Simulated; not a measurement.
# Run report: SnSe, geometry relaxation (part 3 of 3)

The same run, continued: SnSe (P4/nmm, 4 atoms in the cell); DFT PBE+D3(BJ), scalar-relativistic, plane waves, PAW, no spin polarisation; cutoff 420 eV, 6×6×4 k-mesh, Gaussian smearing of 0.02 eV. The structure derives from a Materials Project entry.

Geometry of the input (Å; fractional positions):
```
4.2853  0.0000  0.0000
0.0000  4.2853  0.0000
0.0000  0.0000  10.9907
Sn 0.5000  0.0000  0.3722
Sn 0.0000  0.5000  0.6278
Se 0.5000  0.0000  0.6160
Se 0.0000  0.5000  0.3840
```

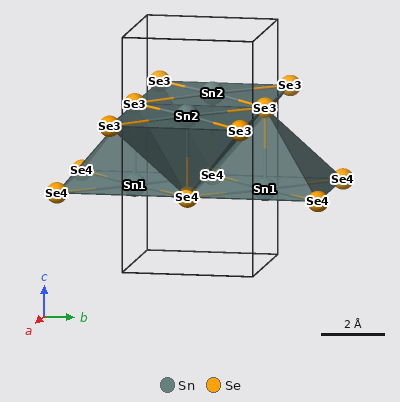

Figure 1. The geometry at step 10 of the log (polyhedral view of the cell of the calculation, seen slightly off an axis; polyhedra are completed across the faces of the cell; atoms are numbered from 1 in the order of the input).

## Log, continued
```
relax step  20: F+E_penalty+E_count = -22989.74531500 eV  Δ(F+E_penalty+E_count) = +2.237e-3 eV  max|allowed force component| = 1.381e-3 eV/Å  Δτ_max = 0.0000 Å  P = -0.010 GPa  Ω = 106.257 Å³  stress off target by 1.50e-2 GPa  SCF on the basis re-selected at this cell (its energy is not comparable with the rows above)  (6 SCF iters)
basis re-selected at this cell: Δ(F+E_penalty+E_count) = +2.237e-3 eV, ΔP = -0.011 GPa vs the last step (what re-selecting the basis moved, of the pressure what is left beyond the Pulay correction that the steps carried, after the strain that the cell walked since its last selection, with what the two solves' SCF thresholds leave and, on support functions, any second-order correction that the steps lacked; it is no measure of the basis error at this ecutwfc). The dense FFT grid was sized anew with the basis: this SCF ran on 30×30×45 points, the steps before it on 30×30×75, so part of this shift can come from that change (see relax.cell in the input reference). This SCF's stress stands 1.50e-2 GPa from its target on what of the cell is left free (relax.cell.stress_tol is 5.00e-2 GPa) and its largest allowed force component is 1.38e-3 eV/Å (relax.f_tol is 5.00e-3 eV/Å): within both
SCF converged after 6 iterations
Free energy (F): -22989.745315 eV
Harris-Foulkes:  -22989.745315 eV  (|F-HF|=7.28e-12)
Internal energy: -22989.745315 eV  (E = F + TS)
E sigma→0 (E₀):  -22989.745315 eV
Fermi energy:    9.791048 eV
--- Per-component energies (eV) ---
  E_band       = -933.067460
  E_kinetic    = 607.660422
  E_local      = -6560.940525  (includes V_loc(G=0)·N_el)
  E_nonlocal   = -1256.963448
  E_hartree    = 3464.436374
  E_xc         = -975.812234
  E_vxc        = -390.539230  (∫ρ·V_xc dr)
  E_paw        = -12088.120137  (= ΣΔE_a)
  E_vpaw       = -261.156148  (= ΣTr[D̂ρ^β])
  E_aug_tail   = -0.001254  (compensation charges beyond the density's cutoff)
  E_ewald      = -6178.552247
  E_disp       = -1.452265  (pairwise vdW)
  E_smearing   = -0.000000  (= −TS)
  E_closure    = 0.000000  (closes the sum)
  Σ components = -22989.745315   (vs F -22989.745315, Δ=0.00e0)
--- Forces (eV/Å), atoms counted from 1 ---
  atom   1  Sn    -0.00000000     0.00000000    -0.00138128
  atom   2  Sn     0.00000000     0.00000000     0.00138128
  atom   3  Se    -0.00000000     0.00000000     0.00085783
  atom   4  Se     0.00000000     0.00000000    -0.00085783
  max |Σ_I F_I| component: 1.08e-19 eV/Å
--- Stress (GPa, compression-positive) ---
       -0.007158      -0.000000      -0.000000
       -0.000000      -0.007158      -0.000000
       -0.000000      -0.000000      -0.015019
  P = ⅓ Tr σ = -0.0098 GPa (-0.098 kbar)
--- Band table (eV; the first three rows and the last of 30) ---
  k-point 0: bands = ["-38.2941", "-38.2940", "-38.2923", "-38.2922", "-38.2909", "-38.2909", "-38.2899", "-38.2899", "-38.2897", "-38.2897", "-12.1737", "-12.1432", "-12.1413", "-12.1409", "-12.1409", "-12.1360", "-12.1346", "-12.1264", "-12.1216", "-12.1216", "-4.5921", "-3.3168", "3.4700", "3.8172", "4.4818", "5.7077", "5.7077", "7.1783", "7.1783", "7.2221", "12.4143", "13.8051", "13.9227", "13.9227", "14.9775", "14.9775"]
  k-point 1: bands = ["-38.2941", "-38.2940", "-38.2923", "-38.2922", "-38.2909", "-38.2909", "-38.2898", "-38.2898", "-38.2897", "-38.2897", "-12.1676", "-12.1447", "-12.1421", "-12.1382", "-12.1382", "-12.1370", "-12.1334", "-12.1276", "-12.1245", "-12.1245", "-4.4406", "-3.5469", "2.8752", "3.7994", "5.3666", "5.8888", "5.8888", "6.9197", "6.9197", "8.2551", "11.7361", "12.6460", "13.7927", "13.7927", "14.0982", "14.4103"]
  k-point 2: bands = ["-38.2940", "-38.2940", "-38.2923", "-38.2923", "-38.2909", "-38.2909", "-38.2898", "-38.2898", "-38.2898", "-38.2898", "-12.1549", "-12.1548", "-12.1396", "-12.1395", "-12.1314", "-12.1314", "-12.1314", "-12.1314", "-12.1305", "-12.1305", "-4.0338", "-4.0306", "3.0212", "3.0233", "6.3649", "6.3649", "6.3682", "6.3682", "7.7083", "7.7134", "11.6364", "11.6441", "13.3303", "13.3344", "14.0568", "14.0568"]
  k-point 29: bands = ["-38.2941", "-38.2941", "-38.2921", "-38.2921", "-38.2908", "-38.2908", "-38.2898", "-38.2898", "-38.2898", "-38.2898", "-12.1579", "-12.1579", "-12.1400", "-12.1400", "-12.1352", "-12.1352", "-12.1351", "-12.1351", "-12.1159", "-12.1159", "-3.2695", "-3.2695", "2.5009", "2.5009", "4.5836", "4.5836", "4.5875", "4.5875", "8.6293", "8.6293", "10.9618", "10.9618", "14.2915", "14.2915", "14.2919", "14.2919"]
--- Relaxed structure (19 steps of the walk, 18 accepted, 1 SCFs on fresh bases) ---
  F+E_penalty+E_count = -22989.74531500 eV   max|allowed force component| = 1.381e-3 eV/Å   (the final SCF, on the basis selected at the relaxed cell)
  cell:  # Å, volume = 106.2573 Å³
    - [4.213014665569772, -4.8365555642381516e-34, 0.0]
    - [-9.673111128476302e-35, 4.213014665569772, 0.0]
    - [0.0, 0.0, 5.986499112285968]
  atoms:
    - { symbol: Sn, position: [0.5, 1.2398666300351659e-36, 0.25014967671302724] }
    - { symbol: Sn, position: [5.623288919407203e-36, 0.5, 0.7498503232869728] }
    - { symbol: Se, position: [0.5, 9.875043956032578e-38, 0.7499237797364137] }
    - { symbol: Se, position: [-4.5150895421191506e-36, 0.5, 0.2500762202635863] }
```

## Trajectory as extended XYZ (Å, eV, eV/Å), 18 of the 20 frames kept, from step=1 to step=20
```
4
Lattice="4.2853 0.0000 0.0000 0.0000 4.2853 0.0000 0.0000 0.0000 10.9907" Properties=species:S:1:pos:R:3:forces:R:3 step=1 energy=-22989.10493 pressure_GPa=0.08
Sn    2.1427    0.0000    4.0911    0.0000   0.0000  -0.0991
Sn    0.0000    2.1427    6.8996    0.0000   0.0000   0.0991
Se    2.1427    0.0000    6.7707    0.0000   0.0000   0.1826
Se    0.0000    2.1427    4.2200    0.0000   0.0000  -0.1826
4
Lattice="4.2788 0.0000 0.0000 0.0000 4.2788 0.0000 0.0000 0.0000 10.9526" Properties=species:S:1:pos:R:3:forces:R:3 step=2 energy=-22989.11418 pressure_GPa=-0.15
Sn    2.1394    0.0000    4.0998    0.0000   0.0000   0.0383
Sn    0.0000    2.1394    6.8528    0.0000   0.0000  -0.0383
Se    2.1394    0.0000    6.8188    0.0000   0.0000  -0.0342
Se    0.0000    2.1394    4.1338    0.0000   0.0000   0.0342
4
Lattice="4.2737 0.0000 0.0000 0.0000 4.2737 0.0000 0.0000 0.0000 10.9118" Properties=species:S:1:pos:R:3:forces:R:3 step=3 energy=-22989.11516 pressure_GPa=-0.03
Sn    2.1368    0.0000    4.0865    0.0000   0.0000  -0.0043
Sn    0.0000    2.1368    6.8252    0.0000   0.0000   0.0043
Se    2.1368    0.0000    6.7988    0.0000   0.0000  -0.0032
Se    0.0000    2.1368    4.1130    0.0000   0.0000   0.0032
4
Lattice="4.2698 0.0000 0.0000 0.0000 4.2698 0.0000 0.0000 0.0000 10.8190" Properties=species:S:1:pos:R:3:forces:R:3 step=4 energy=-22989.11637 pressure_GPa=0.04
Sn    2.1349    0.0000    4.0406    0.0000   0.0000  -0.0268
Sn    0.0000    2.1349    6.7784    0.0000   0.0000   0.0268
Se    2.1349    0.0000    6.7485    0.0000   0.0000   0.0208
Se    0.0000    2.1349    4.0705    0.0000   0.0000  -0.0208
4
Lattice="4.2575 0.0000 0.0000 0.0000 4.2575 0.0000 0.0000 0.0000 10.2823" Properties=species:S:1:pos:R:3:forces:R:3 step=5 energy=-22989.12146 pressure_GPa=0.37
Sn    2.1287    0.0000    3.7781    0.0000   0.0000  -0.1343
Sn    0.0000    2.1287    6.5042    0.0000   0.0000   0.1343
Se    2.1287    0.0000    6.4671    0.0000   0.0000   0.1254
Se    0.0000    2.1287    3.8152    0.0000   0.0000  -0.1254
4
Lattice="4.2556 0.0000 0.0000 0.0000 4.2556 0.0000 0.0000 0.0000 9.2616" Properties=species:S:1:pos:R:3:forces:R:3 step=7 energy=-22989.13901 pressure_GPa=0.68
Sn    2.1278    0.0000    3.2730    0.0000   0.0000  -0.2843
Sn    0.0000    2.1278    5.9885    0.0000   0.0000   0.2843
Se    2.1278    0.0000    5.9360    0.0000   0.0000   0.2792
Se    0.0000    2.1278    3.3255    0.0000   0.0000  -0.2792
4
Lattice="4.2647 0.0000 0.0000 0.0000 4.2647 0.0000 0.0000 0.0000 8.7257" Properties=species:S:1:pos:R:3:forces:R:3 step=8 energy=-22989.16976 pressure_GPa=0.44
Sn    2.1324    0.0000    2.9994    0.0000   0.0000  -0.2438
Sn    0.0000    2.1324    5.7262    0.0000   0.0000   0.2438
Se    2.1324    0.0000    5.6688    0.0000   0.0000   0.2470
Se    0.0000    2.1324    3.0568    0.0000   0.0000  -0.2470
4
Lattice="4.2611 0.0000 0.0000 0.0000 4.2611 0.0000 0.0000 0.0000 8.2024" Properties=species:S:1:pos:R:3:forces:R:3 step=9 energy=-22989.21971 pressure_GPa=0.01
Sn    2.1306    0.0000    2.7224    0.0000   0.0000  -0.0793
Sn    0.0000    2.1306    5.4801    0.0000   0.0000   0.0793
Se    2.1306    0.0000    5.4264    0.0000   0.0000   0.0868
Se    0.0000    2.1306    2.7760    0.0000   0.0000  -0.0868
4
Lattice="4.2676 0.0000 0.0000 0.0000 4.2676 0.0000 0.0000 0.0000 7.6624" Properties=species:S:1:pos:R:3:forces:R:3 step=10 energy=-22989.25869 pressure_GPa=0.52
Sn    2.1338    0.0000    2.4815    0.0000   0.0000  -0.3900
Sn    0.0000    2.1338    5.1809    0.0000   0.0000   0.3900
Se    2.1338    0.0000    5.1349    0.0000   0.0000   0.3743
Se    0.0000    2.1338    2.5275    0.0000   0.0000  -0.3743
4
Lattice="4.2837 0.0000 0.0000 0.0000 4.2837 0.0000 0.0000 0.0000 7.1657" Properties=species:S:1:pos:R:3:forces:R:3 step=11 energy=-22989.37425 pressure_GPa=-0.89
Sn    2.1418    0.0000    2.1964    0.0000   0.0000  -0.0371
Sn    0.0000    2.1418    4.9693    0.0000   0.0000   0.0371
Se    2.1418    0.0000    4.9258    0.0000   0.0000   0.0511
Se    0.0000    2.1418    2.2398    0.0000   0.0000  -0.0511
4
Lattice="4.2590 0.0000 0.0000 0.0000 4.2590 0.0000 0.0000 0.0000 6.6393" Properties=species:S:1:pos:R:3:forces:R:3 step=12 energy=-22989.47669 pressure_GPa=0.37
Sn    2.1295    0.0000    1.9659    0.0000   0.0000  -0.4433
Sn    0.0000    2.1295    4.6734    0.0000   0.0000   0.4433
Se    2.1295    0.0000    4.6343    0.0000   0.0000   0.4527
Se    0.0000    2.1295    2.0049    0.0000   0.0000  -0.4527
4
Lattice="4.2447 0.0000 0.0000 0.0000 4.2447 0.0000 0.0000 0.0000 6.1634" Properties=species:S:1:pos:R:3:forces:R:3 step=13 energy=-22989.59579 pressure_GPa=1.09
Sn    2.1224    0.0000    1.7308    0.0000   0.0000  -0.5051
Sn    0.0000    2.1224    4.4326    0.0000   0.0000   0.5051
Se    2.1224    0.0000    4.4109    0.0000   0.0000   0.5697
Se    0.0000    2.1224    1.7525    0.0000   0.0000  -0.5697
4
Lattice="4.2147 0.0000 0.0000 0.0000 4.2147 0.0000 0.0000 0.0000 6.0476" Properties=species:S:1:pos:R:3:forces:R:3 step=14 energy=-22989.69479 pressure_GPa=0.73
Sn    2.1074    0.0000    1.6476    0.0000   0.0000  -0.2769
Sn    0.0000    2.1074    4.4000    0.0000   0.0000   0.2769
Se    2.1074    0.0000    4.4348    0.0000   0.0000   0.2717
Se    0.0000    2.1074    1.6127    0.0000   0.0000  -0.2717
4
Lattice="4.2129 0.0000 0.0000 0.0000 4.2129 0.0000 0.0000 0.0000 6.0124" Properties=species:S:1:pos:R:3:forces:R:3 step=16 energy=-22989.73069 pressure_GPa=0.23
Sn    2.1064    0.0000    1.5845    0.0000   0.0000  -0.1369
Sn    0.0000    2.1064    4.4280    0.0000   0.0000   0.1369
Se    2.1064    0.0000    4.4529    0.0000   0.0000   0.1263
Se    0.0000    2.1064    1.5595    0.0000   0.0000  -0.1263
4
Lattice="4.2120 0.0000 0.0000 0.0000 4.2120 0.0000 0.0000 0.0000 5.9859" Properties=species:S:1:pos:R:3:forces:R:3 step=17 energy=-22989.74587 pressure_GPa=0.08
Sn    2.1060    0.0000    1.5230    0.0000   0.0000  -0.0416
Sn    0.0000    2.1060    4.4629    0.0000   0.0000   0.0416
Se    2.1060    0.0000    4.4721    0.0000   0.0000   0.0353
Se    0.0000    2.1060    1.5138    0.0000   0.0000  -0.0353
4
Lattice="4.2132 0.0000 0.0000 0.0000 4.2132 0.0000 0.0000 0.0000 5.9870" Properties=species:S:1:pos:R:3:forces:R:3 step=18 energy=-22989.74750 pressure_GPa=-0.01
Sn    2.1066    0.0000    1.5018    0.0000   0.0000  -0.0076
Sn    0.0000    2.1066    4.4852    0.0000   0.0000   0.0076
Se    2.1066    0.0000    4.4874    0.0000   0.0000   0.0054
Se    0.0000    2.1066    1.4996    0.0000   0.0000  -0.0054
4
Lattice="4.2130 0.0000 0.0000 0.0000 4.2130 0.0000 0.0000 0.0000 5.9865" Properties=species:S:1:pos:R:3:forces:R:3 step=19 energy=-22989.74755 pressure_GPa=0.00
Sn    2.1065    0.0000    1.4975    0.0000   0.0000  -0.0014
Sn    0.0000    2.1065    4.4890    0.0000   0.0000   0.0014
Se    2.1065    0.0000    4.4894    0.0000   0.0000   0.0008
Se    0.0000    2.1065    1.4971    0.0000   0.0000  -0.0008
4
Lattice="4.2130 0.0000 0.0000 0.0000 4.2130 0.0000 0.0000 0.0000 5.9865" Properties=species:S:1:pos:R:3:forces:R:3 step=20 energy=-22989.74532 pressure_GPa=-0.01
Sn    2.1065    0.0000    1.4975    0.0000   0.0000  -0.0014
Sn    0.0000    2.1065    4.4890    0.0000   0.0000   0.0014
Se    2.1065    0.0000    4.4894    0.0000   0.0000   0.0009
Se    0.0000    2.1065    1.4971    0.0000   0.0000  -0.0009
```

## Key numbers

| quantity | value |
| --- | --- |
| outcome | converged |
| space group (tolerance 0.01 Å) | P4/nmm (129) → I4/mmm (139) |
| electrons treated | 60 |
| free energy | −22989.7453 eV |
| Fermi energy | 9.791 eV |
| gap on the k-point mesh | 0.70 eV |
| pressure | −0.01 GPa |
| final volume | 106.26 Å³ |
| largest force (length of the vector) at the end | 0.001 eV/Å |
| final cell | a = 4.213 Å, b = 4.213 Å, c = 5.986 Å, α = 90.00°, β = 90.00°, γ = 90.00° |
| hardware | 1 thread of Arm Neoverse V1, 24 GiB of memory available, shared host |
| wall time | 4.7 min |
| peak memory | 0.53 GiB |
